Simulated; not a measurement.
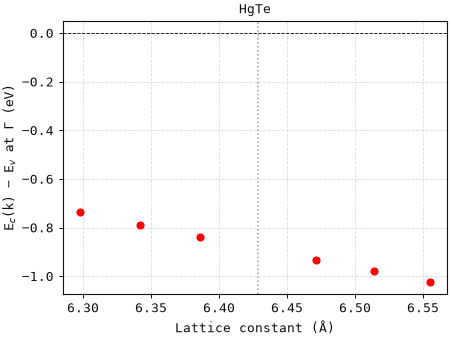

Lowest conduction level at Γ, counted from the valence-band top at Γ. A negative value at Γ means that the s-like level, then filled, lies under the p-like triplet: the bands are inverted and there is no gap. One run is left out (dotted line).

System: zincblende HgTe, space group F-43m (No. 216), 2 atoms in the primitive cell. The cell is scaled uniformly. Computed with an electronic-structure code: LDA, built-in PAW, no spin polarisation, no spin-orbit coupling, 7×7×7 k mesh, 420 eV cutoff, Fermi-Dirac smearing of 0.05 eV.

```
       cell  Γ (eV)  pressure (GPa)
a = 6.298 Å   −0.73             3.6
a = 6.342 Å   −0.79             2.3
a = 6.386 Å   −0.84             1.2
a = 6.472 Å   −0.93            −0.7
a = 6.514 Å   −0.98            −1.5
a = 6.555 Å   −1.02            −2.3
```

### What does the missing run, at a = 6.429 Å, give?

A fit through the other points against the logarithm of the volume gives −0.88 eV at Γ (a straight line). The run itself gives −0.89 eV, within 0.01 eV of the estimate.

### What is the deformation potential dE/d ln V?

A straight line against ln V has a slope of −2.4 eV at Γ.

Spin-orbit coupling is left out, which matters for Hg and Te. The PAW data sets were made with another functional.

Wall-clock times with 2 atoms in the input: LDA single point (6 runs), 0.89 to 1.2 s each on 2 threads of Intel Xeon 6975P-C (Granite Rapids); LDA band structure, 15 s on 2 threads of Intel Xeon at 2.5 GHz (Skylake/Cascade Lake). This isn't a like-for-like benchmark. The hosts were shared with other jobs. The program was a development build.
